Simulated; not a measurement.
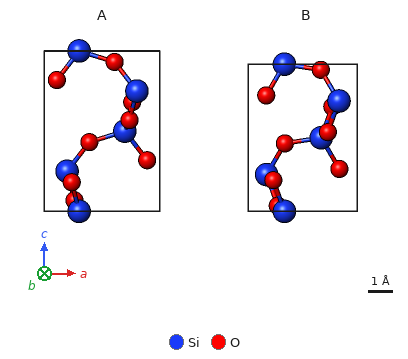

Two geometries of crystalline SiO2 (set up in P4_12_12), drawn at one scale. One is the start of a relaxation, the other its converged end. A ball-and-stick model of the cell of the calculation, seen along the b axis.

Method: DFT, PAW plane waves, r2SCAN. (plane-wave cutoff 500 eV; k-point mesh 6 × 6 × 4; occupations fermi dirac; smearing width 0.05 eV; no spin polarisation; cell and atoms relaxed; force threshold 0.03 eV/Å; at most 80 steps)

### Which of the two is the end point?

Structure A is the relaxed one. The start goes back to a measured structure. The largest moves relative to the cell, 0.35 Å, are those of O atoms. Largest moves by element: O 0.35 Å, Si 0.21 Å. The drawn cell changes as follows: a = b 4.706 → 4.980 Å (+5.8 %), c 6.343 → 6.916 Å (+9.0 %); the volume changes by +22.1 %. Near-neighbour distances that change, for instance: O–Si 1.629 → 1.613 Å. Among the angles between lasting bonds that change: Si–O–Si 130.2° → 145.0°, O–Si–O 111.7° → 108.9°. The space group stays P4_12_12 (No. 92). After 7 accepted moves (9 points after the start) the energy has fallen by 37.0 meV per atom. The largest force component goes from 0.48 to 0.0013 eV/Å. Pressure: 2.07 GPa at the start and 0.01 GPa at the end. The SCF was repeated twice at an unchanged geometry on a basis and grid sized afresh for the cell, which shifted the energy by 1.0 meV per atom at most. The run took 5.3 min on 2 threads of Arm Neoverse V1 (shared host), peak memory 0.78 GiB.
